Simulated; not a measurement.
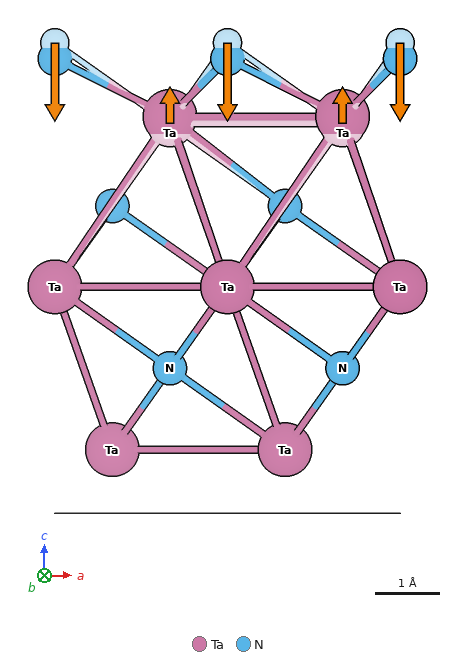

A constrained relaxation of a slab of composition TaN (cut from the Fm-3m phase). The starting structure is drawn faded, the final one solid; orange arrows show the displacements, 5 times their true length.

Style: ball-and-stick. Shown: the cell of the calculation, outlined in the plane, without the vacuum (origin shifted), along the b axis.

Case: clean slab, lower planes held. The slab is the (1 1 1) face of TaN. 12 atoms are held fixed.

Method: DFT PBE, scalar-relativistic, plane waves, PAW. (plane-wave cutoff 420 eV; k-point mesh 4 × 4 × 1; occupations gaussian; smearing width 0.1 eV; no spin polarisation; dipole correction; atoms relaxed in a fixed cell; force threshold 0.03 eV/Å; at most 70 steps)

What did the optimiser do to the structure, and how much energy did it gain?

Answer. The largest moves, 0.25 Å, are those of N atoms. Largest moves by element: N 0.25 Å, Ta 0.12 Å. The lattice vectors keep their values. Near-neighbour distances that change, for instance: N–Ta 2.209 → 2.018 Å, Ta–Ta 3.123 → 3.223 Å, N–Ta 2.209 → 2.286 Å, N–Ta 2.209 → 2.204 Å. Among the angles between lasting bonds that change: Ta–N–Ta 90.0° → 101.4°, Ta–N–Ta 90.0° → 86.2°, Ta–N–Ta 180.0° → 177.2°. Over 4 geometry steps the energy falls by 3.941 eV per cell of the calculation. The largest force component left free by the constraints goes from 5.4 to 0.0019 eV/Å. Cost: 39 s on 4 threads of Intel(R) Xeon(R) Platinum 8488C (Sapphire Rapids) (shared host), peak memory 1.8 GiB.
